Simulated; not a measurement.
# What a change does: single-point calculation on MgO

System: MgO (16 atoms in the cell).
Method of the first run: DFT PBE, scalar-relativistic, plane waves, PAW, no spin polarisation.

The structure derives from a Materials Project entry. Text and figures count atoms from 1; the logs count them from 0 in places.

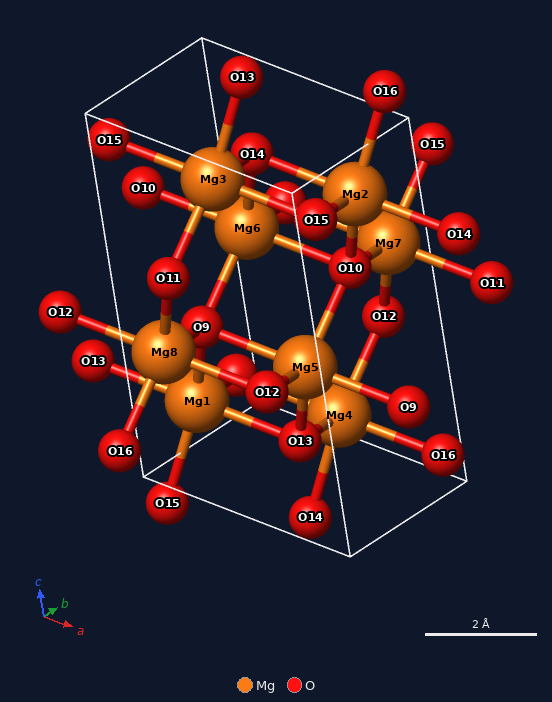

Fig. 1: The structure as given in the input (ball-and-stick view of the cell of the calculation, seen slightly off an axis; bonded neighbours outside the cell are drawn too; atoms are numbered from 1 in the order of the input). Near neighbours in the crystal (not all of them lie inside the picture): Mg has 5 O at 2.00 to 2.08 Å; O has 5 Mg at 2.00 to 2.08 Å.

The input, the first run:
```yaml
crystal:
  lattice:
    - [0.0, 0.0, 4.15478268]
    - [-6.12911966, 0.0, 0.0]
    - [3.06455983, -7.19588289, -2.07739134]
  atoms:
    - { symbol: Mg, position: [0.07077674, 0.40449992, 0.14155348] }
    - { symbol: Mg, position: [0.92922326, 0.59550008, 0.85844652] }
    - { symbol: Mg, position: [0.42922326, 0.26294644, 0.85844652] }
    - { symbol: Mg, position: [0.57077674, 0.73705356, 0.14155348] }
    - { symbol: Mg, position: [0.69007739, 0.35378801, 0.38015478] }
    - { symbol: Mg, position: [0.30992261, 0.64621199, 0.61984523] }
    - { symbol: Mg, position: [0.80992262, 0.97363324, 0.61984523] }
    - { symbol: Mg, position: [0.19007738, 0.02636676, 0.38015476] }
    - { symbol: O, position: [0.19016132, 0.35466462, 0.38032264] }
    - { symbol: O, position: [0.80983868, 0.64533538, 0.61967736] }
    - { symbol: O, position: [0.30983868, 0.97434198, 0.61967736] }
    - { symbol: O, position: [0.69016132, 0.02565802, 0.38032264] }
    - { symbol: O, position: [0.57076556, 0.40068755, 0.14153112] }
    - { symbol: O, position: [0.42923444, 0.59931245, 0.85846888] }
    - { symbol: O, position: [0.92923444, 0.25915643, 0.85846888] }
    - { symbol: O, position: [0.07076556, 0.74084357, 0.14153112] }
basis:
  ecutwfc: 500
  fft_grid_basis: typed
kpoints:
  mp_grid: { grid: [6, 6, 6] }
hamiltonian:
  xc: pbe
scf:
  occupations: { method: gaussian, width: 0.05 }
output:
  forces: true
  stress: true
  eigenvalues: true
  bader: true
  write_density: true
  volumetric_format: npy
  elf: true
```

Command:
```bash
dft run input.yaml --threads 4 --pin off --max-ram 8192MiB --backend cpu --events-out ev --progress --plain --runs-dir out
```

Hardware: 4 threads of Intel Xeon (Granite Rapids), 32 GiB of memory available, shared host.

Output, shortened to warnings, some set-up lines, iterations and results (the first run):
```
Basis set: ecut = 500 eV, 4671 PW (Γ), exchange–correlation on 64×90×120 points (8 copies of the dense FFT grid, shifted against one another)
Symmetry: 8 space group operations
k-points: 46 of 216
Initial density: superposition of atomic densities (neutral atoms: chi_scale 0, normalization atom), corrected by the library's trained network
[...]
SCF iter   1: F=—  HF=-19951.895556 eV  |F-HF|=—  |Δ(HF+E_count)|=         —  Δρ=1.70e-3  dr2=3.57e-3  ethr=1.77e-3  ⟨swp⟩=6.4  Hψ=15617  notcnv=0  defer=162
SCF iter   2: F=—  HF=-19951.896146 eV  |F-HF|=—  |Δ(HF+E_count)|=   5.90e-4  Δρ=9.19e-4  dr2=1.32e-3  ethr=2.79e-6  ⟨swp⟩=2.2  Hψ=5710  notcnv=0  defer=300
SCF iter   3: F=—  HF=-19951.896970 eV  |F-HF|=—  |Δ(HF+E_count)|=   8.24e-4  Δρ=2.83e-4  dr2=1.90e-4  ethr=1.03e-6  ⟨swp⟩=2.0  Hψ=4606  notcnv=0  defer=300
SCF iter   4: F=—  HF=-19951.897028 eV  |F-HF|=—  |Δ(HF+E_count)|=   5.79e-5  Δρ=1.20e-4  dr2=2.84e-5  ethr=1.49e-7  ⟨swp⟩=2.0  Hψ=4693  notcnv=0  defer=300
SCF iter   5: F=—  HF=-19951.897200 eV  |F-HF|=—  |Δ(HF+E_count)|=   1.73e-4  Δρ=3.33e-5  dr2=3.24e-6  ethr=2.22e-8  ⟨swp⟩=2.0  Hψ=4717  notcnv=0  defer=300
SCF iter   6: F=—  HF=-19951.897205 eV  |F-HF|=—  |Δ(HF+E_count)|=   4.59e-6  Δρ=1.08e-5  dr2=2.32e-7  ethr=2.53e-9  ⟨swp⟩=2.0  Hψ=4631  notcnv=0  defer=300
SCF iter   7: F=-19951.897205 eV  HF=-19951.897205 eV  |F-HF|=3.34e-8  |Δ(HF+E_count)|=   3.34e-7  Δρ=6.05e-6  dr2=5.06e-8  ethr=7.81e-11  ⟨swp⟩=13.2  Hψ=18542  notcnv=0
SCF 1 converged in 7 iterations: F = -19951.897205 eV  dr2 = 5.06e-8
SCF converged after 7 iterations
Free energy (F): -19951.897205 eV
Harris-Foulkes:  -19951.897205 eV  (|F-HF|=3.34e-8)
Internal energy: -19951.897205 eV  (E = F + TS)
E sigma→0 (E₀):  -19951.897205 eV
Fermi energy:    7.350186 eV
--- Per-component energies (eV) ---
  E_band       = -2639.436492
  E_kinetic    = 2040.556405
  E_local      = -15571.939880  (includes V_loc(G=0)·N_el)
  E_nonlocal   = 1144.688951
  E_hartree    = 5660.675493
  E_xc         = -839.179625
  E_vxc        = -1074.946849  (∫ρ·V_xc dr)
  E_paw        = -3600.224093  (= ΣΔE_a)
  E_vpaw       = -499.157044  (= ΣTr[D̂ρ^β])
  E_aug_tail   = 0.008196  (compensation charges beyond the density's cutoff)
  E_ewald      = -8786.482653
  E_smearing   = -0.000000  (= −TS)
  E_closure    = 0.000000  (closes the sum)
  Σ components = -19951.897205   (vs F -19951.897205, Δ=0.00e0)
--- Forces (eV/Å), atoms counted from 1 ---
  atom   1  Mg     0.01853722     0.00682339    -0.00000000
  atom   2  Mg    -0.01853722    -0.00682339     0.00000000
  atom   3  Mg     0.01853722    -0.00682339    -0.00000000
  atom   4  Mg    -0.01853722     0.00682339     0.00000000
  atom   5  Mg    -0.02279233     0.03258375     0.00000000
  atom   6  Mg     0.02279233    -0.03258375    -0.00000000
  atom   7  Mg    -0.02279233    -0.03258375     0.00000000
  atom   8  Mg     0.02279233     0.03258375    -0.00000000
  atom   9  O      0.00335619     0.01117497     0.00000000
  atom  10  O     -0.00335619    -0.01117497    -0.00000000
  atom  11  O      0.00335619    -0.01117497     0.00000000
  atom  12  O     -0.00335619     0.01117497    -0.00000000
  atom  13  O      0.09312696    -0.01527597    -0.00000000
  atom  14  O     -0.09312696     0.01527597     0.00000000
  atom  15  O      0.09312696     0.01527597    -0.00000000
  atom  16  O     -0.09312696    -0.01527597     0.00000000
  max |Σ_I F_I| component: 1.39e-17 eV/Å
--- Stress (GPa, compression-positive) ---
        3.911823       0.000000      -0.000000
        0.000000       4.194064      -0.000000
       -0.000000      -0.000000       5.015229
  P = ⅓ Tr σ = 4.3737 GPa (43.737 kbar)
--- Bader charges: 16 sites ---
  site symbol  charge [e]  shift [e]
     0     Mg      1.7096     0.0050
     1     Mg      1.7096     0.0050
     2     Mg      1.7096     0.0050
     3     Mg      1.7096     0.0050
     4     Mg      1.7104     0.0055
     5     Mg      1.7104     0.0055
     6     Mg      1.7104     0.0055
     7     Mg      1.7104     0.0055
     8      O     -1.7115     0.0054
     9      O     -1.7115     0.0054
    10      O     -1.7115     0.0054
    11      O     -1.7115     0.0054
    12      O     -1.7085     0.0051
    13      O     -1.7085     0.0051
    14      O     -1.7084     0.0051
[...]
```

The input of the second run differs as follows (lines with − go, lines with + come):
```diff
-  xc: pbe
+  xc: r2scan
-  elf: true
```

How does the second run compare with the first run?

The total energies belong to different methods, so their difference says nothing on which is more stable or more accurate. The gap on the mesh goes from 3.21 to 3.75 eV. The pressure goes from 4.37 to 0.14 GPa. The largest force goes from 0.094 to 0.047 eV/Å. The functional changes from PBE to r2SCAN. The SCF takes 8 iterations against 7.

Output, shortened to warnings, some set-up lines, iterations and results (the second run):
```
Basis set: ecut = 500 eV, 4671 PW (Γ), exchange–correlation on 128×180×240 points (64 copies of the dense FFT grid, shifted against one another)
Symmetry: 8 space group operations
k-points: 46 of 216
Initial density: superposition of atomic densities (neutral atoms: chi_scale 0, normalization atom), corrected by the library's trained network
[...]
SCF iter   1: F=—  HF=-19984.404555 eV  |F-HF|=—  |Δ(HF+E_count)|=         —  Δρ=9.12e-3  dr2=9.09e-2  dr2_τ=5.63e-1  ethr=1.77e-3  ⟨swp⟩=6.6  Hψ=14540  notcnv=0  defer=174
SCF iter   2: F=—  HF=-19984.992291 eV  |F-HF|=—  |Δ(HF+E_count)|=   5.88e-1  Δρ=4.78e-3  dr2=2.66e-2  dr2_τ=1.53e-3  ethr=7.11e-5  ⟨swp⟩=3.0  Hψ=7729  notcnv=0  defer=433
SCF iter   3: F=—  HF=-19984.991898 eV  |F-HF|=—  |Δ(HF+E_count)|=   3.93e-4  Δρ=1.46e-3  dr2=1.56e-3  dr2_τ=2.46e-4  ethr=2.08e-5  ⟨swp⟩=2.1  Hψ=4886  notcnv=0  defer=157
SCF iter   4: F=—  HF=-19984.992063 eV  |F-HF|=—  |Δ(HF+E_count)|=   1.66e-4  Δρ=5.73e-4  dr2=6.55e-4  dr2_τ=8.71e-5  ethr=1.21e-6  ⟨swp⟩=2.0  Hψ=4719  notcnv=0  defer=157
SCF iter   5: F=—  HF=-19984.991919 eV  |F-HF|=—  |Δ(HF+E_count)|=   1.44e-4  Δρ=1.08e-4  dr2=2.26e-5  dr2_τ=1.69e-6  ethr=5.12e-7  ⟨swp⟩=2.0  Hψ=4703  notcnv=0  defer=157
SCF iter   6: F=—  HF=-19984.991945 eV  |F-HF|=—  |Δ(HF+E_count)|=   2.62e-5  Δρ=3.41e-5  dr2=1.87e-6  dr2_τ=1.29e-7  ethr=1.77e-8  ⟨swp⟩=2.0  Hψ=4713  notcnv=0  defer=157
SCF iter   7: F=—  HF=-19984.991946 eV  |F-HF|=—  |Δ(HF+E_count)|=   4.81e-7  Δρ=1.61e-5  dr2=4.28e-7  dr2_τ=4.27e-8  ethr=1.46e-9  ⟨swp⟩=2.0  Hψ=4640  notcnv=0  defer=157
SCF iter   8: F=-19984.991946 eV  HF=-19984.991946 eV  |F-HF|=5.63e-9  |Δ(HF+E_count)|=   3.85e-9  Δρ=4.83e-6  dr2=4.35e-8  dr2_τ=3.58e-9  ethr=7.81e-11  ⟨swp⟩=11.2  Hψ=13516 …
SCF 1 converged in 8 iterations: F = -19984.991946 eV  dr2 = 4.35e-8
SCF converged after 8 iterations
Free energy (F): -19984.991946 eV
Harris-Foulkes:  -19984.991946 eV  (|F-HF|=5.63e-9)
Internal energy: -19984.991946 eV  (E = F + TS)
E sigma→0 (E₀):  -19984.991946 eV
Fermi energy:    7.204040 eV
--- Per-component energies (eV) ---
  E_band       = -2796.939298
  E_kinetic    = 2047.020958
  E_local      = -15593.291426  (includes V_loc(G=0)·N_el)
  E_nonlocal   = 1141.246679
  E_hartree    = 5676.206620
  E_xc         = -822.448063
  E_vxc        = -1188.494427  (∫ρ·V_xc dr)
  E_paw        = -3646.787002  (= ΣΔE_a)
  E_vpaw       = -633.825333  (= ΣTr[D̂ρ^β])
  E_aug_tail   = 0.008134  (compensation charges beyond the density's cutoff)
  E_vtau       = 77.989452  (kinetic-family band-sum trace: ∫τ·v_τ [+ j·A + Jᵃ·Aᵃ] dr)
  E_ewald      = -8786.482653
  E_core_change = -0.465193  (= ΣΔE_core)
  E_smearing   = -0.000000  (= −TS)
  E_closure    = -0.000000  (closes the sum)
  Σ components = -19984.991946   (vs F -19984.991946, Δ=0.00e0)
--- Forces (eV/Å), atoms counted from 1 ---
  atom   1  Mg    -0.01929694     0.01721784    -0.00000000
  atom   2  Mg     0.01929694    -0.01721784     0.00000000
  atom   3  Mg    -0.01929694    -0.01721784    -0.00000000
  atom   4  Mg     0.01929694     0.01721784     0.00000000
  atom   5  Mg    -0.02741953     0.03856368     0.00000000
  atom   6  Mg     0.02741953    -0.03856368    -0.00000000
  atom   7  Mg    -0.02741953    -0.03856368     0.00000000
  atom   8  Mg     0.02741953     0.03856368    -0.00000000
  atom   9  O     -0.00587438    -0.00014635     0.00000000
  atom  10  O      0.00587438     0.00014635    -0.00000000
  atom  11  O     -0.00587438     0.00014635     0.00000000
  atom  12  O      0.00587438    -0.00014635    -0.00000000
  atom  13  O      0.01133671    -0.00867525    -0.00000000
  atom  14  O     -0.01133671     0.00867525     0.00000000
  atom  15  O      0.01133671     0.00867525     0.00000000
  atom  16  O     -0.01133671    -0.00867525     0.00000000
  max |Σ_I F_I| component: 6.94e-18 eV/Å
--- Stress (GPa, compression-positive) ---
        0.074142       0.000000      -0.000000
        0.000000       0.060915      -0.000000
       -0.000000      -0.000000       0.296472
  P = ⅓ Tr σ = 0.1438 GPa (1.438 kbar)
--- Bader charges: 16 sites ---
  site symbol  charge [e]  shift [e]
     0     Mg      1.7385     0.0054
     1     Mg      1.7385     0.0054
     2     Mg      1.7385     0.0054
     3     Mg      1.7385     0.0054
     4     Mg      1.7384     0.0058
     5     Mg      1.7383     0.0058
     6     Mg      1.7384     0.0058
     7     Mg      1.7384     0.0058
     8      O     -1.7397     0.0058
     9      O     -1.7397     0.0058
    10      O     -1.7397     0.0058
[...]
```

The two runs side by side:

| quantity | the first run | the second run |
| --- | --- | --- |
| outcome | converged | converged |
| free energy per atom (eV) | −1246.9936 | −1249.0620 |
| gap on the mesh (eV) | 3.21 | 3.75 |
| pressure (GPa) | 4.37 | 0.14 |
| largest force (eV/Å) | 0.094 | 0.047 |
| SCF iterations | 7 | 8 |
| irreducible k-points | 46 | 46 |
| plane waves at Γ | 4671 | 4671 |
| wall time (shared host) | 29 s | 37 s |
